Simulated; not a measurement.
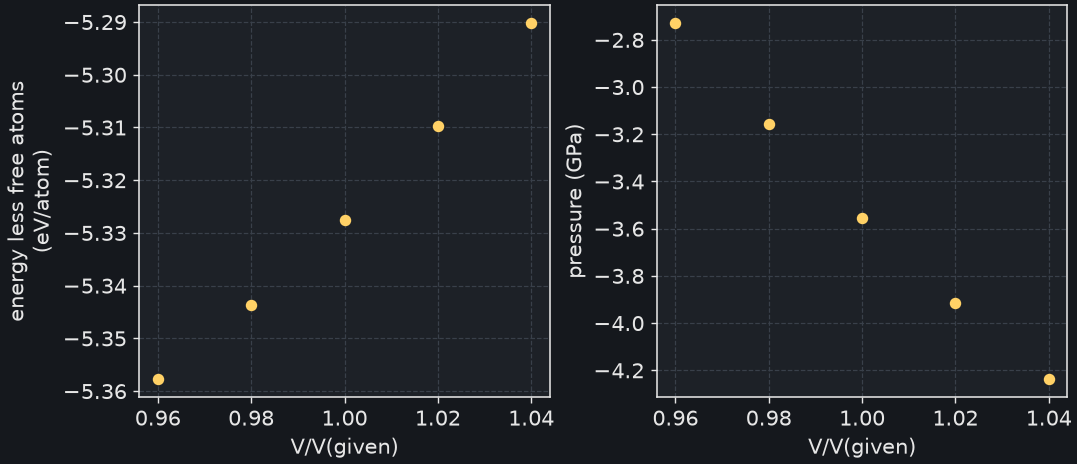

The picture above shows the energy less free atoms and pressure against V/V(given) for La, space group Im-3m (No. 229).

Cell as given: a = 3.679 Å, b = 3.679 Å, c = 3.679 Å, α = 109.47°, β = 109.47°, γ = 109.47°; 1 atom.

How it was computed, with an electronic-structure code: periodic Kohn-Sham DFT of a crystal at fixed atoms, scaled to the stated factor times the given cell; pressure positive in compression, energy less spherical unpolarised free atoms. Level: LDA.

- method: all-electron LAPW
- relativity: scalar
- k mesh: 11×11×11
- occupations: Fermi–Dirac
- smearing width: 0.03 eV
- basis error target: 0.5 (meV/atom)
- nucleus: Gaussian

V(given) is 38.32 Å³/atom.

Give the values behind the plot as a table.

| V/V(given) | energy less free atoms (eV/atom) | pressure (GPa) |
| --- | --- | --- |
| 0.96 | −5.3578 | −2.729 |
| 0.98 | −5.3437 | −3.156 |
| 1.00 | −5.3276 | −3.554 |
| 1.02 | −5.3097 | −3.917 |
| 1.04 | −5.2902 | −4.239 |

Note: no spin-orbit coupling on heavy atoms; the volumes run don't bracket the minimum of the energy, so any equilibrium value is extrapolated.

Cost: 5 timed runs behind this took 4.7 to 7.1 s of wall time each (median 4.8 s), on one thread (processor not recorded). The program was a development build.
